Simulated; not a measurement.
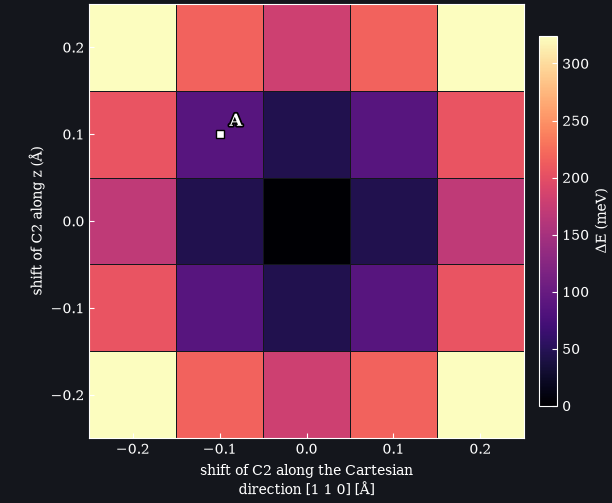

TiC (Fm-3m, No. 225; 2 atoms in the cell). 
- Atom C2 is moved over a plane while all other atoms and the cell stay fixed (its periodic images move with it) (x, y and z along the cube axes).
- First axis: shift of C2 along the Cartesian direction [1 1 0]. Second axis: shift of C2 along z.
- The scan uses a 5 × 5 grid; 9 points were computed and 16 follow by symmetry.
- Points are written as (first, second).
- Energies: meV per cell, counted from the lowest grid point.
- The reference cell is the one listed in the database, not relaxed at this level. The cutoff is low, so the map carries basis-set noise. The k-mesh is coarse, so small energy differences aren't converged.
- These are results of DFT r2SCAN, scalar-relativistic, plane waves, PAW, not measurements. Settings: cutoff 350 eV, k-mesh 10×10×10 (coarse), gaussian smearing 0.15 eV, no spin polarisation.

In the figure: one coloured cell a grid point, the point A.

Question: Is A at rest? If not, where is it pushed?

Answer: A, at (−0.1 Å, 0.1 Å), is not a stationary point. The computed force is 1.2 eV/Å in the plane, pointing down and right in the picture (components 0.8 and −0.8 eV/Å).
